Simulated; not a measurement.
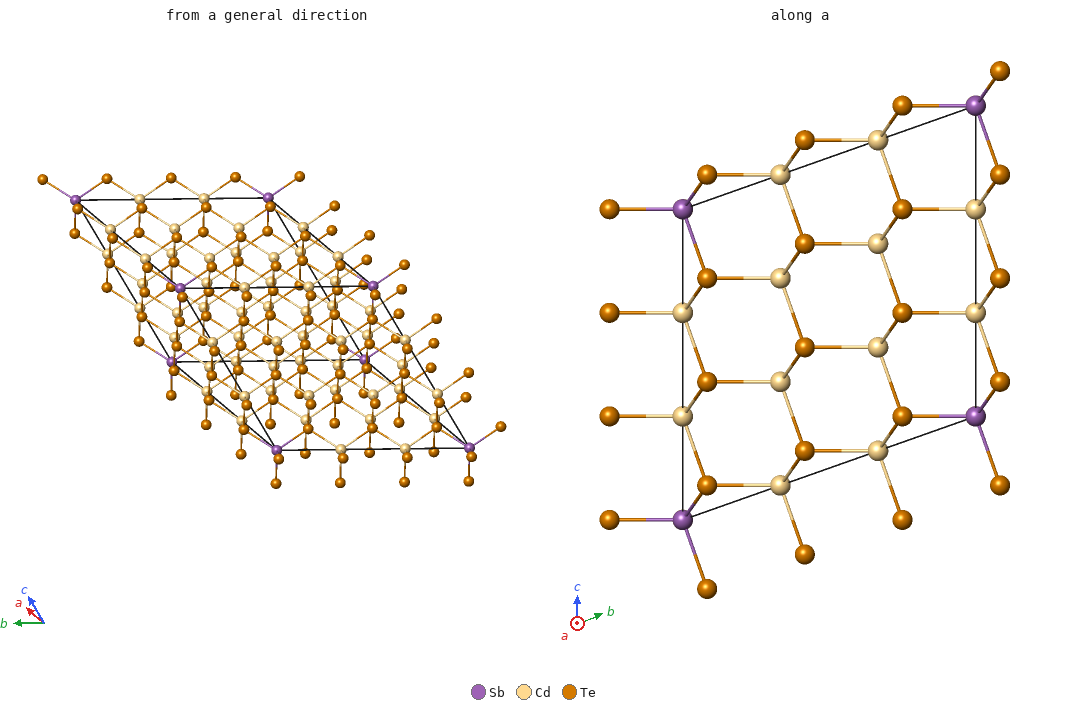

A ball-and-stick rendering, viewed from a general direction and along the a axis. The parallelepiped is the simulation cell. A few atoms beyond the faces are included.

The box has a = 13.60 Å, b = 13.60 Å, c = 13.60 Å, α = 60.00°, β = 60.00°, γ = 60.00°.

The composition is Cd₂₆SbTe₂₇.

Identify the Bravais lattice.

Face-centred cubic.

To which atoms is each Cd bonded?

Each Cd has four Te in a tetrahedral arrangement at about 2.8 Å.

What is the coordination of Sb?

Four Te in a tetrahedral arrangement at about 2.8 Å.

In how many dimensions do the bonds extend?

The bonds build a three-dimensional framework.

The structure was taken from a structure as deposited in the Crystallography Open Database, repeated into a supercell with a point defect put in. Earlier steps of the study may have refined or changed the cell and positions. A calculation with the program used it as input.

At this level of theory the cell isn't at rest (compressed, at 5 GPa and force components up to 0.6 eV/Å), so its distances can differ from those at equilibrium, the more so the softer the solid.

Cost: a run of the calculation behind this (54 atoms in its input) needed 3.1 min of wall time on 4 threads of Arm Neoverse V1, with a peak memory of 6 GiB. The command was `dft run input.yaml --threads 4 --pin off --max-ram 10240MiB --backend cpu --events-out ev --progress --plain --runs-dir out`. The host was shared, so the time is rough. The program was a development build.
